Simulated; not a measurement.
Nb2O5: several calculations on one system

**1. Relaxation**

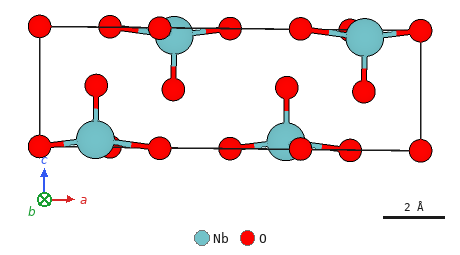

A crystal of Nb2O5 (set up in C2/m), before the relaxation. A ball-and-stick model of the conventional cell (2 times the calculation's cell), seen along the b axis. Lengths and directions refer to the drawn axes.

Case: biaxial strain in the a-b plane of -1.5 %; c and atoms relaxed.

Method: DFT PBEsol, scalar-relativistic, plane waves, PAW.

Input file:
```yaml
crystal:
  lattice:
    - [6.3375772756, -1.8815514009, 0.0100291846]
    - [6.3375772756, 1.8815514009, 0.0100291846]
    - [-0.0512771777, 0.0, 3.9936150548]
  atoms:
    - { symbol: Nb, position: [0.8533779805, 0.8533779805, 0.9376219941] }
    - { symbol: Nb, position: [0.1466220195, 0.1466220195, 0.0623780059] }
    - { symbol: O, position: [0.851142377, 0.851142377, 0.4867474186] }
    - { symbol: O, position: [0.148857623, 0.148857623, 0.5132525814] }
    - { symbol: O, position: [0.0, 0.0, 0.0] }
    - { symbol: O, position: [0.6848451587, 0.6848451587, 0.0037574698] }
    - { symbol: O, position: [0.3151548413, 0.3151548413, 0.9962425302] }
basis:
  ecutwfc: 420
kpoints:
  mp_grid: { grid: [8, 8, 8] }
hamiltonian:
  xc: pbesol
scf:
  occupations: { method: gaussian, width: 0.02 }
output:
  forces: true
  stress: true
  eigenvalues: true
relax:
  adjacent_minimum: "off"
  f_tol: 0.008
  max_steps: 40
  cell: { stress_tol: 0.015, fix: [a, b, gamma] }
```

Launched with:
```bash
dft run input.yaml --threads 2 --pin off --max-ram 5120MiB --backend cpu --events-out ev --progress --plain --runs-dir out
```

Q: Predict the outcome.

A: The largest moves relative to the cell, 0.061 Å, are those of Nb1 and Nb2. Nb1 goes along −c. Largest moves by element: Nb 0.061 Å, O 0.031 Å. Cell: a unchanged at 12.675 Å, b unchanged at 3.763 Å, c 3.994 → 4.002 Å (+0.2 %), β 90.6° → 90.8°. Volume +0.2 %. Some distances before and after: Nb1–O3 2.194 → 2.229 Å, Nb1–O3 (another image) 1.801 → 1.773 Å, Nb1–Nb2 3.269 → 3.288 Å, Nb1–O5 1.872 → 1.883 Å. Among the angles between lasting bonds that change: O5–Nb1–O6 165.3° → 161.8°, O3–Nb1–O6 96.8° → 98.9°. The space group stays C2/m (No. 12). The energy falls by 4.3 meV per atom in 6 accepted moves (8 points after the start). Largest force component: 0.67 eV/Å at the start, 0.00093 eV/Å at the end. The pressure goes from 4.10 to 3.99 GPa. At 2 points the geometry stayed and the basis and grid were re-selected for the new cell (energy shift of 0.1 meV per atom at most each time).

Step by step:

```tsv
step	E − E(0), meV/atom	largest force component, eV/Å	pressure, GPa	volume, Å³/atom	note
0	0.00	0.6701	4.10	13.606	
1	-3.30	0.2781	5.03	13.513	
2	-3.74	0.2066	4.82	13.532	
3	-4.15	0.0670	4.09	13.626	
4	-4.16	0.0094	3.99	13.630	
5	-4.16	0.0031	4.01	13.631	
6	-4.27	0.0032	4.02	13.631	same geometry, new basis
7	-4.26	0.0010	3.99	13.634	
8	-4.27	0.0009	3.99	13.634	same geometry, new basis
```

After the run, drawn alike:

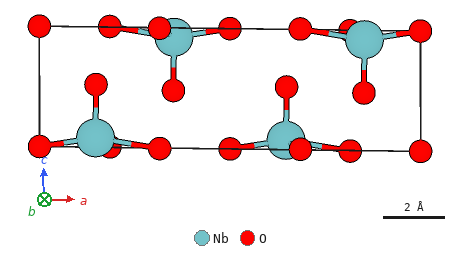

**2. Relaxation**

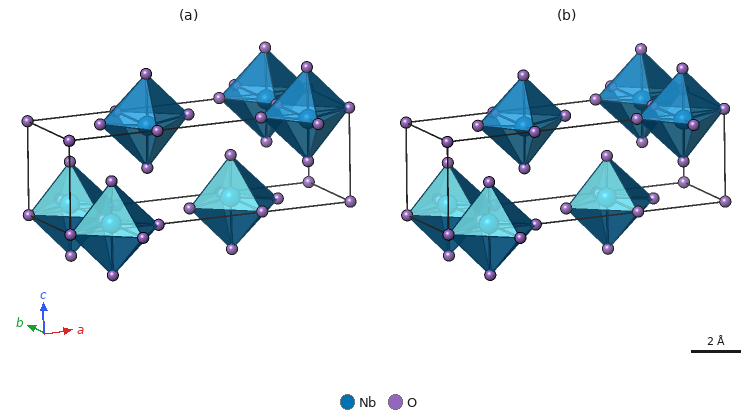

The structure of crystalline Nb$_{2}$O$_{5}$ (set up in C2/m) (coarse preliminary run) before (left) and after (right) a relaxation, at one scale.

A polyhedral model of the conventional cell (2 times the calculation's cell), seen from a free direction. Lengths and directions refer to the drawn axes.

Computed with an electronic-structure code, DFT PBEsol, scalar-relativistic, plane waves, PAW. Set-up: plane-wave cutoff 420 eV; k-point mesh 6 × 6 × 6; occupations gaussian; smearing width 0.1 eV; no spin polarisation; cell and atoms relaxed; force threshold 0.05 eV/Å; at most 80 steps.

> Summarise the run.

The energy falls by 11.0 meV per atom in 3 accepted moves (4 points after the start). The largest force component goes from 0.6 to 0.045 eV/Å. The pressure goes from −6.78 to −0.25 GPa. The SCF was repeated once at an unchanged geometry on a basis and grid sized afresh for the cell, which shifted the energy by 1.5 meV per atom at most. The largest moves relative to the cell, 0.016 Å, are those of Nb atoms. Largest moves by element: Nb 0.016 Å, O 0.010 Å. Cell: a 13.007 → 12.861 Å (−1.1 %), b 3.859 → 3.823 Å (−0.9 %), c 4.019 → 3.968 Å (−1.3 %), β 90.8° → 90.7°. Volume −3.3 %. Some distances before and after: Nb–O 2.221 → 2.187 Å, Nb–O 2.010 → 1.988 Å, Nb–O 1.921 → 1.901 Å, Nb–O 1.798 → 1.781 Å. The space group stays C2/m (No. 12).

**3. A change**

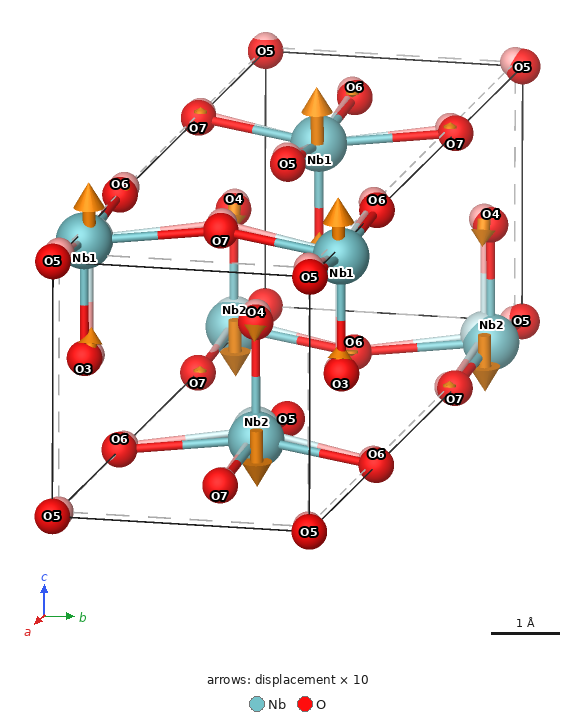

Solid Nb2O5 (set up in C2/m), drawn pale, and a changed version of it, drawn solid. The orange arrows show how the atoms are displaced (without the part that the change of the cell carries along), magnified 10 times. A ball-and-stick model of the conventional cell (2 times the calculation's cell), seen slightly off an axis. Lengths and directions refer to the drawn axes.

Theory: DFT PBEsol, scalar-relativistic, plane waves, PAW. Set-up: plane-wave cutoff 420 eV; k-point mesh 8 × 8 × 8; occupations gaussian; smearing width 0.02 eV; no spin polarisation.

Q: What was done to the structure, and with what result?

A: Biaxial strain in the a–b plane, +3.0 %, is applied. The c axis and the atoms are relaxed. It costs 31.9 meV per atom. Pressure: 0.0 GPa before, −8.0 GPa after. The principal stresses (compression positive) are −11.7 GPa along a, −12.2 GPa along b, none along the third axis. The volume changes by +4.5 %, with a 12.868 → 13.254 Å (+3.0 %), b 3.820 → 3.935 Å (+3.0 %), c 3.958 → 3.900 Å (−1.5 %), β 90.7° → 90.5°. The largest moves relative to the cell, 0.088 Å, are those of Nb1 and Nb2. Nb2 goes along −c. By element the largest moves are Nb 0.088 Å, O 0.042 Å. Some distances before and after: Nb–O 2.174 → 2.095 Å, Nb–O 2.187 → 2.247 Å, Nb–O 1.987 → 2.039 Å, Nb–O 1.900 → 1.942 Å. The space group stays C2/m (No. 12).

**4. Series**

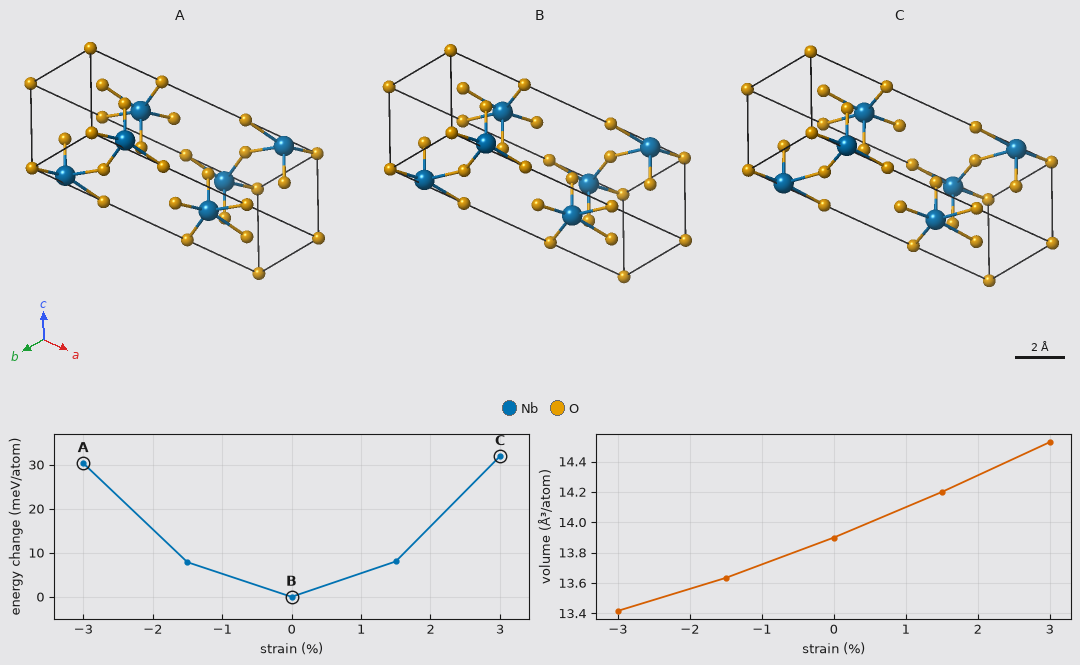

Members of a series of calculations on crystalline Nb$_{2}$O$_{5}$ (set up in C2/m), marked on the first curve. A ball-and-stick model of the conventional cell (2 times the calculation's cell), seen from a free direction. Lengths and directions refer to the drawn axes.

Level of theory: DFT PBEsol, scalar-relativistic, plane waves, PAW. (plane-wave cutoff 420 eV; k-point mesh 8 × 8 × 8; occupations gaussian; smearing width 0.02 eV; no spin polarisation)

Describe the series.

Biaxial strain in the a–b plane, c and atoms relaxed. A (strain −3.0 %): energy change 30.3 meV/atom, volume 13.42 Å³ per atom. B (strain 0.0 %): energy change 0.0 meV/atom, volume 13.90 Å³ per atom. C (strain 3.0 %): energy change 31.9 meV/atom, volume 14.53 Å³ per atom. The rest compares A with C. Cell: a 12.482 → 13.254 Å (+6.2 %), b 3.706 → 3.935 Å (+6.2 %), c 4.061 → 3.900 Å (−4.0 %), β 91.1° → 90.5°. Volume +8.3 %. Some distances before and after: Nb–O 2.299 → 2.095 Å, Nb–O 2.147 → 2.247 Å, Nb–O 1.946 → 2.039 Å.

Wall time of the runs with 7 atoms in the input, where recorded: PBEsol single point, 12 s; PBEsol cell relaxation (5 runs), 37 to 56 s each. They ran on 2 threads of various AMD EPYC, Arm Neoverse and Intel Xeon processors. The times give a sense of scale, and aren't a controlled comparison. The hosts were shared with other jobs. The program was a development build.
